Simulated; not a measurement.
System: In2Se3.

```
In Se
1.0
     7.34869    0.00000    0.00000
    -3.67435    6.36415    0.00000
     0.00000    0.00000   19.94499
In Se
12 18
Cartesian
  -1.1449 6.2959 0.0233
  -1.2057 2.2248 6.6716
  4.7749 4.4362 9.4090
  -1.1005 1.9280 19.3815
  4.8800 4.1394 16.6441
  1.3239 2.1565 3.3476
  2.3504 4.2077 13.3201
  4.8192 0.0682 9.9958
  -1.4545 6.3533 12.7331
  1.1194 1.9170 16.0573
  5.1288 0.0109 2.7606
  2.5549 4.4471 6.0848
  4.9121 0.1532 12.6635
  2.1668 4.2640 8.9954
  5.8727 1.7206 16.5358
  4.7393 4.0085 12.3194
  1.3510 2.0335 6.0152
  -2.1984 4.6435 6.5633
  4.7599 4.1774 19.3117
  4.7761 0.2555 5.6712
  -1.2377 6.2109 2.6910
  0.7521 2.1385 13.2118
  1.4463 5.9462 19.8600
  2.2281 0.4179 9.8875
  2.3233 4.3306 15.9877
  -1.1018 6.1086 15.6437
  2.9222 4.2256 3.2393
  1.5075 2.1002 18.9679
  -1.0650 2.3556 2.3469
  -1.0856 2.1868 9.3392
```

Space group P6₁; a cell that goes back to a database of computed crystals (as listed there, or changed since), not necessarily the ambient phase.

Level of theory: DFT r2SCAN, scalar-relativistic, plane waves, PAW.

**What will maps of the valence pseudo-density and electron localisation function show?**

In–Se (2.70 Å): the density is about 0.38 e/Å³ at the midpoint; the ELF is about 0.55 at the midpoint.

**Metal or insulator at this level of theory?**

It is gapped, with a Kohn–Sham gap of 1.5 eV at the computed k-points, an upper bound to the gap of this method.

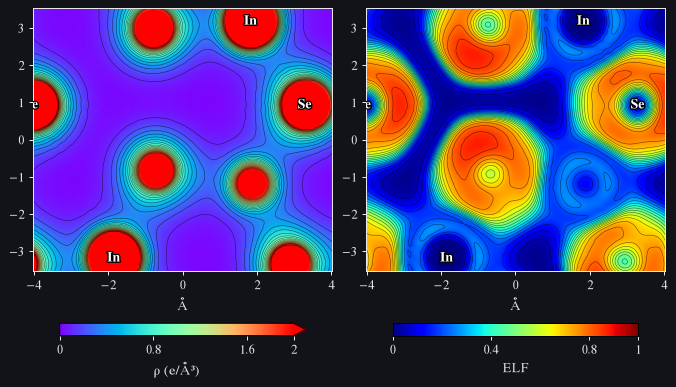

Computed valence pseudo-density and electron localisation function on the (001) plane of the conventional cell, in this order. Atoms just off the plane (In, 0.6 Å away and Se, 0.4 Å away) can leave unmarked features too.

The density is the valence pseudo-density of a PAW calculation; it isn't the true density close to the nuclei.

The r2SCAN single point behind this (30 atoms in its input) took 25 min of wall time on 8 threads of Intel Xeon at 2.5 GHz (Skylake/Cascade Lake), with a peak memory of 19 GiB. The command was `dft run input.yaml --threads 8 --pin off --max-ram 22528MiB --backend cpu --events-out ev --progress --plain --runs-dir out`. The host was shared, and the program was a development build.
